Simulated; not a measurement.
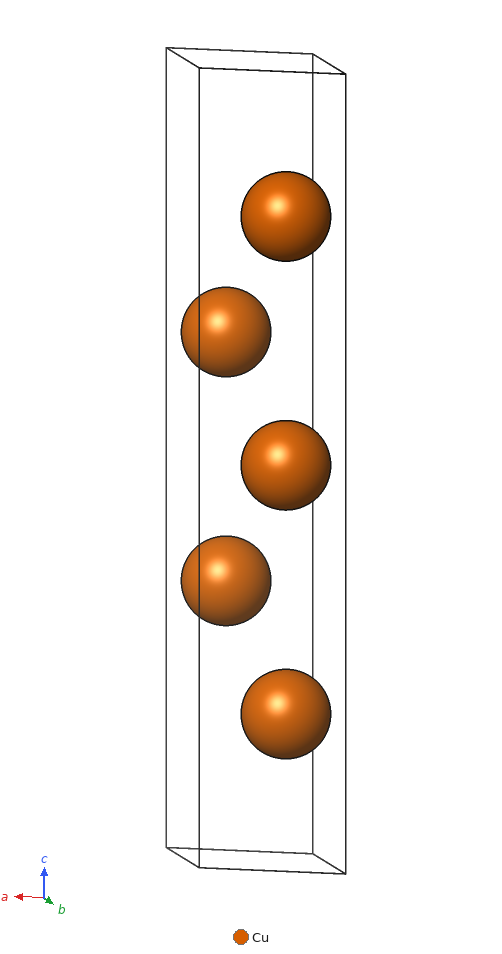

Drawn in the spheres-only manner and seen from a general direction. The conventional unit cell is outlined; an atom on or near a face, edge or corner is repeated at each equivalent position.

The cell is given by a = 2.52 Å, b = 2.52 Å, c = 13.23 Å, α = 90.00°, β = 90.00°, γ = 120.00°.

Q: What is the number of atoms per cell?

A: 5 (copper), counting shared atoms by their share.

Q: Which of the 230 space groups is it?

A: P-6m2 (No. 187), with Cu on 2h, Cu on 2i and Cu on 1d.

The cell started as a structure listed in the Materials Project, from which, or from its relaxed cell, a slab was cut. Earlier steps of the study may have refined or changed the cell and positions. It was the input of a calculation with the program.

Time and hardware: the PBEsol single point behind this (5 atoms in its input) took 10 s of wall time on one thread of Intel Xeon Platinum 8259CL (Skylake/Cascade Lake), with a peak memory of 0.4 GiB. The host was shared with other jobs. The program was a development build.
